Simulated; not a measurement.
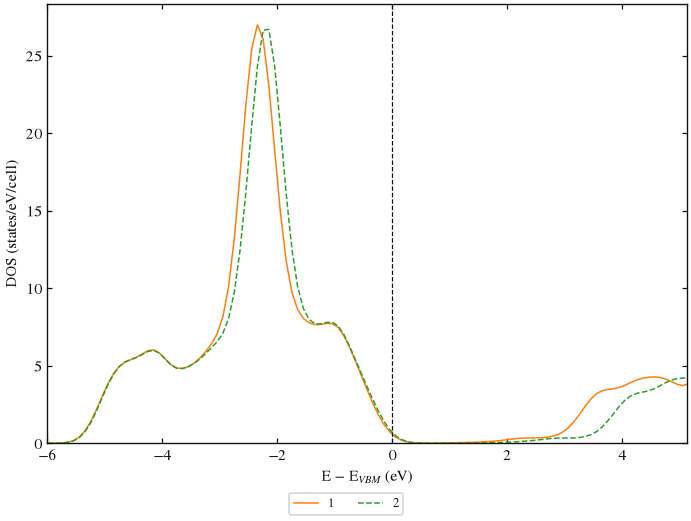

Total densities of states of LuBi$_{2}$O$_{4}$Cl, space group P4/mmm (No. 123), 8 atoms in the cell (a = 3.823 Å, c = 8.856 Å (tetragonal axes)), by two methods on the same cell. The DOS curves are built from the levels of the k mesh with Gaussians 0.55 eV wide, which also blur the band edges; ripples of that width can come from the mesh. Each is counted from its own valence-band top.

Which curve is which? The methods: PBEsol, r2SCAN.

Answer. 1 is PBEsol; 2 is r2SCAN. PBEsol gives a gap of 1.13 eV and r2SCAN gives a gap of 1.72 eV.

Settings. PBEsol: built-in PAW, no spin polarisation, no spin-orbit coupling, 7×7×3 k mesh, 420 eV cutoff, Fermi-Dirac smearing of 0.05 eV. r2SCAN: built-in PAW, no spin polarisation, no spin-orbit coupling, 7×7×3 k mesh, 500 eV cutoff, Fermi-Dirac smearing of 0.05 eV.

Gaps are the smallest over all k points computed. The k mesh misses the band edges, so the gap on the mesh is wider than the one along the path. Spin-orbit coupling is left out, which matters for Bi and Lu. The PAW data sets were made with another functional. Semilocal functionals put the filled 4f levels of Lu too high.

Wall time of the runs with 8 atoms in the input: PBEsol band structure, 21 s; r2SCAN band structure, 26 s. They ran on 4 threads of Intel Xeon at 2.5 GHz (Skylake/Cascade Lake). The times give a sense of scale, and aren't a controlled comparison. The hosts were shared, and the program was a development build.
